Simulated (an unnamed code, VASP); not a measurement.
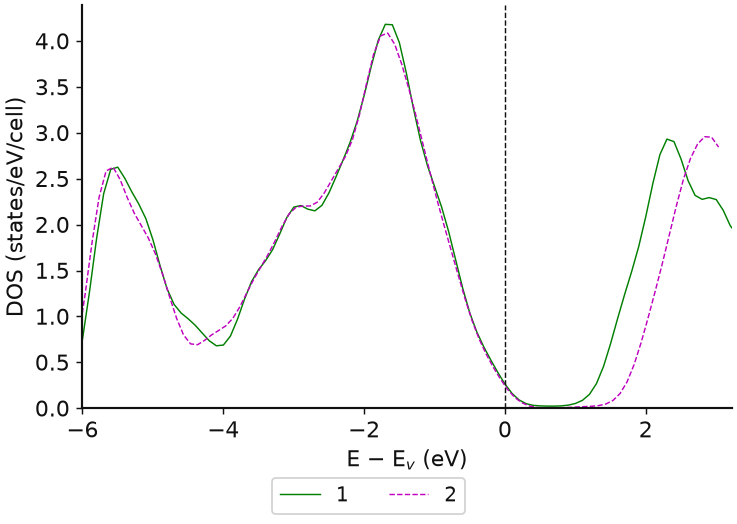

Total densities of states of wurtzite InP, space group P6_3mc, 4 atoms in the cell (a = 4.168 Å, c = 6.840 Å (hexagonal axes)), by two methods on the same cell. The DOS curves are built from the levels of the k mesh with Gaussians 0.55 eV wide, which also blur the band edges; ripples of that width can come from the mesh. Each is counted from its own valence-band top.

> Which curve is which? The methods: PBEsol (unnamed code), r2SCAN (VASP).

1 is PBEsol (unnamed code); 2 is r2SCAN (VASP). PBEsol (unnamed code) gives a gap of 0.56 eV and r2SCAN (VASP) gives a gap of 1.11 eV.

Settings. PBEsol (unnamed code): unnamed-code PAW, no spin polarisation, no spin-orbit coupling, 7×7×4 k mesh, 420 eV cutoff, Fermi-Dirac smearing of 0.05 eV (unnamed code). r2SCAN (VASP): VASP PAW PBE potentials, release 64 (In_d, P), no spin polarisation, no spin-orbit coupling, 8×8×4 k mesh, 520 eV cutoff, Gaussian smearing of 0.02 eV (VASP).

Gaps are the smallest over all k points computed. The two runs differ in program as well. Spin-orbit coupling is left out, which matters for In. The PAW data sets were made with another functional. LDA, GGA and most meta-GGA functionals understate gaps. The usual form of InP is zincblende.

Cost of the runs:

|  | unnamed code | VASP |
| --- | --- | --- |
| wall time | 9.6 s | not given |
| run on | 2 threads | 1 core |
| processor | Arm Neoverse V2 | Intel Xeon 6975P-C (Granite Rapids) |
| launch command | `dft run input.yaml --threads 2 --pin off --max-ram 5120MiB --backend cpu --events-out ev --progress --plain --runs-dir out` | `mpirun -np 1 vasp_std > vasp.out` |

Each time is that of a single run on a host shared with other jobs, which can slow it. A time includes anything else that the run computed. The unnamed code was a development build.
